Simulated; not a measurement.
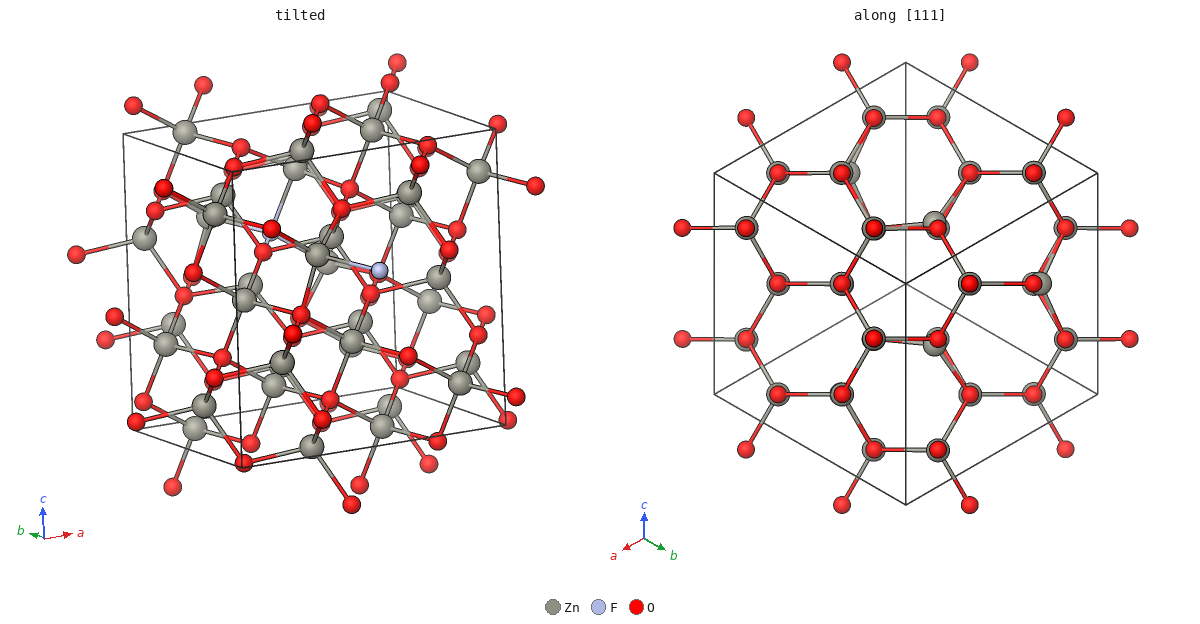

The figure gives a ball-and-stick picture of the atoms, viewed slightly off an axis and along [111]. Atoms at the boundary of the simulation cell (the box) are drawn once for each face, edge or corner they touch. Some neighbours outside the box are added.

The solid is Zn₂₄O₂₃F. The symmetry is that of R3 (No. 146), on a rhombohedral (trigonal R) lattice. One cell contains 24 Zn, 23 O, 1 F, 48 atoms in all. Around each F lie four Zn in a tetrahedral arrangement. About every O there are four Zn in a tetrahedral arrangement. The coordination, counted out to bonding distance, is Zn 4. The bonds build a three-dimensional framework.

The initial geometry was a structure listed in the Materials Project, repeated into a supercell with a point defect put in. The atoms were relaxed in a fixed cell with DFT PBE, scalar-relativistic, plane waves, PAW.

Cost: the PBE relaxation behind this (48 atoms in its input) took 4 min on 4 threads of Arm Neoverse V1, with a peak memory of 3.1 GiB. The host was shared, so the time is rough. The program was a development build.
